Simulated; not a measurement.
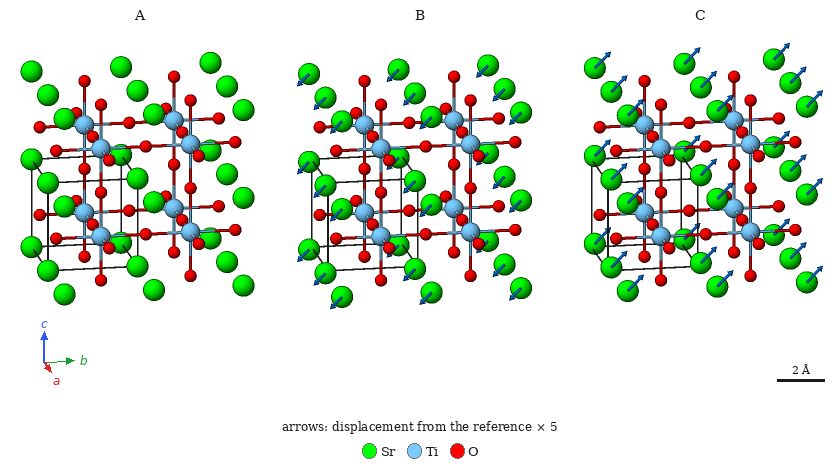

Energy scan for solid SrTiO₃ (Pm-3m), in which the whole Sr sublattice is shifted rigidly, towards the nearest copy of atom 3 (O) at 2.751 Å, all else fixed. Style: ball-and-stick. Shown: the cell of the calculation, repeated 2 × 2 × 2 with one cell outlined, slightly off an axis. Blue arrows: displacements from the reference.

These are results of DFT PBEsol, scalar-relativistic, plane waves, PAW, not measurements. (plane-wave cutoff 420 eV; k-point mesh 8 × 8 × 8; occupations gaussian; smearing width 0.05 eV; no spin polarisation). Energies (free energies at the smearing named) are counted from the relaxed crystal.

Question: Rank the frames from lowest to highest energy.

Answer: Lowest first: A (the displacement 0.00 Å, 0.0 meV/cell), B (the displacement 0.15 Å, 41.1 meV/cell), C (the displacement −0.20 Å, 74.9 meV/cell). Over the whole scan: of the computed points the lowest is at the displacement 0.00 Å, 0.0 meV/cell. A fit over the points gives a curvature at zero of about 3.5 eV/Å² per cell. The well is symmetric. The distortion takes the space group from Pm-3m to Amm2.

Time and hardware: 9 of the runs behind this (PBEsol single point; inputs of 5 atoms) needed 4.3 to 17 s of wall time each (median 16 s), on one thread of Arm Neoverse V1. Launch command: `dft run input.yaml --threads 1 --pin off --max-ram 2560MiB --backend cpu --events-out ev --progress --plain --runs-dir out`. The hosts were shared, and the program was a development build.
